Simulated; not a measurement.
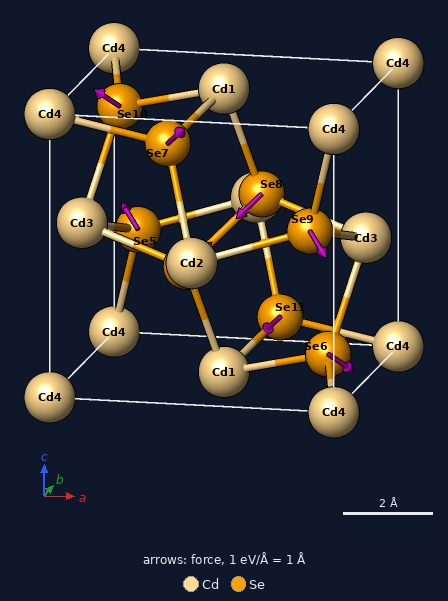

Starting geometry of a crystal of CdSe2 (a generated structure, set up in Pa-3) with the computed forces as purple arrows. A ball-and-stick model of the cell of the calculation, seen slightly off an axis.

Case: Zn → Cd on all its sites, cell and atoms relaxed.

All numbers below come from an electronic-structure code, DFT PBE, scalar-relativistic, plane waves, PAW.

Input file:
```yaml
crystal:
  lattice:
    - [6.6191097364, 0.0, 0.0]
    - [0.0, 6.6191097364, 0.0]
    - [0.0, 0.0, 6.6191097364]
  atoms:
    - { symbol: Cd, position: [0.5, 0.5, 0.0] }
    - { symbol: Cd, position: [0.5, 0.0, 0.5] }
    - { symbol: Cd, position: [0.0, 0.5, 0.5] }
    - { symbol: Cd, position: [0.0, 0.0, 0.0] }
    - { symbol: Se, position: [0.1086249926, 0.8913750074, 0.3913750074] }
    - { symbol: Se, position: [0.8913750074, 0.3913750074, 0.1086249926] }
    - { symbol: Se, position: [0.3913750074, 0.1086249926, 0.8913750074] }
    - { symbol: Se, position: [0.6086249926, 0.6086249926, 0.6086249926] }
    - { symbol: Se, position: [0.8913750074, 0.1086249926, 0.6086249926] }
    - { symbol: Se, position: [0.1086249926, 0.6086249926, 0.8913750074] }
    - { symbol: Se, position: [0.6086249926, 0.8913750074, 0.1086249926] }
    - { symbol: Se, position: [0.3913750074, 0.3913750074, 0.3913750074] }
basis:
  ecutwfc: 420
kpoints:
  mp_grid: { grid: [4, 4, 4] }
hamiltonian:
  xc: pbe
scf:
  occupations: { method: gaussian, width: 0.02 }
output:
  forces: true
  stress: true
  eigenvalues: true
relax:
  adjacent_minimum: "off"
  f_tol: 0.01
  max_steps: 60
  cell: { stress_tol: 0.1 }
```

Command:
```bash
dft run input.yaml --threads 2 --pin off --max-ram 5120MiB --backend cpu --events-out ev --progress --plain --runs-dir out
```

> What follows when this structure is relaxed?

It isn't relaxed: the largest force vector, on Se atoms, is 0.87 eV/Å. The atoms end up moving mostly along the starting forces (cosine between the two patterns 1.00). The largest moves relative to the cell, 0.070 Å, are those of 8 atoms (Se5, Se6, Se7, Se8 and others). Se9 goes along [1 −1 −1]. Cd stays in place. Cell: a = b = c 6.619 → 6.743 Å (+1.9 %). Volume +5.7 %. Among the contacts that change: Se5–Se9 2.491 → 2.396 Å, Cd1–Se10 2.783 → 2.853 Å. The space group stays Pa-3 (No. 205). After 4 accepted moves (5 points after the start) the energy has fallen by 29.4 meV per atom. Largest force component: 0.5 eV/Å at the start, 0.0007 eV/Å at the end. The pressure goes from 2.11 to −0.01 GPa. At 1 point the geometry stayed and the basis and grid were re-selected for the new cell (energy shift of 0.2 meV per atom at most each time). Cost: 86 s on 2 threads of Intel(R) Xeon(R) Processor @ 2.70GHz (shared host), peak memory 0.93 GiB.
